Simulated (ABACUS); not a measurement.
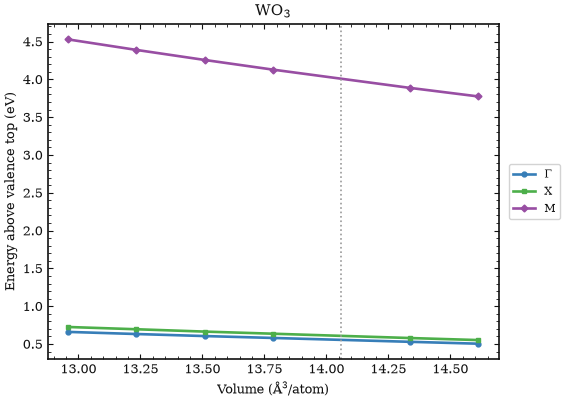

Lowest conduction level at each named k point, counted from the valence-band top at R. One run is left out (dotted line).

System: WO₃, space group Pm-3m (No. 221), 4 atoms in the cell. The cell is scaled at fixed shape and fractional positions. Level of theory: PBEsol, PseudoDojo NC SR 0.5 PBE stringent, no spin polarisation, no spin-orbit coupling, 6×6×6 k mesh, 1252 eV cutoff, Fermi-Dirac smearing of 0.05 eV; code ABACUS 3.10.1.

```csv
volume,Γ (eV),X (eV),M (eV)
12.96 Å³/atom,0.66,0.73,4.53
13.23 Å³/atom,0.63,0.70,4.39
13.51 Å³/atom,0.60,0.66,4.26
13.79 Å³/atom,0.58,0.64,4.13
14.34 Å³/atom,0.53,0.58,3.89
14.61 Å³/atom,0.50,0.55,3.77
```

Fill in the row for 14.06 Å³/atom.

Answer. Fits through the other points against the logarithm of the volume give 0.55 eV at Γ, 0.61 eV at X and 4.01 eV at M (straight lines). The run itself gives 0.55, 0.61 and 4.00 eV, within 0.01 eV of the estimates.

What are the deformation potentials dE/d ln V?

Answer. Straight lines against ln V have slopes of −1.3 eV at Γ, −1.4 eV at X and −6.3 eV at M.

The potentials were made for another functional. Spin-orbit coupling is left out, which matters for W. LDA, GGA and most meta-GGA functionals understate gaps. The usual form of WO3 is monoclinic. The lowest empty level at Γ is threefold here, not the s-like one.

Wall-clock times with 4 atoms in the input: PBEsol band structure, 11 s; PBEsol equation of state (6 runs), 10 to 16 s each. They ran on 4 MPI ranks of Intel Xeon 6975P-C (Granite Rapids). Each time covers all that its run computed. The hosts were shared, so the times are rough.
